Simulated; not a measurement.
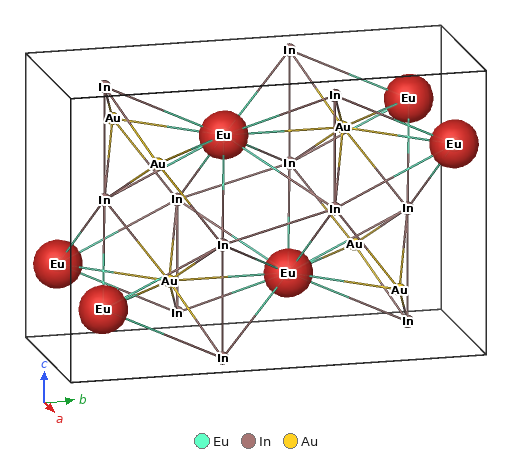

EuIn2Au. Isosurface of the spin density at +1.5 e/Å³ (red), seen slightly off an axis. Sticks mark near contacts.

Space group Cmcm; no Hubbard U on the f states and no spin–orbit coupling; spin-polarised.

These are results of an electronic-structure code, DFT PBE, scalar-relativistic, plane waves, PAW, not measurements.

In a PAW calculation such maps are meaningful between the atoms, not at the nuclei.

Describe the spin distribution.

Answer. The spin density sits on Eu: +6.8 μB (×4) in one cell of 16 atoms: parallel moments (a ferromagnetic arrangement) in this solution. The cell of the calculation (8 atoms) carries 14.0 μB of net spin moment.

Cost: the PBE cell relaxation behind this needed 62 s of wall time on 8 threads of Intel Xeon 6975P-C (Granite Rapids). Shared host; development build.
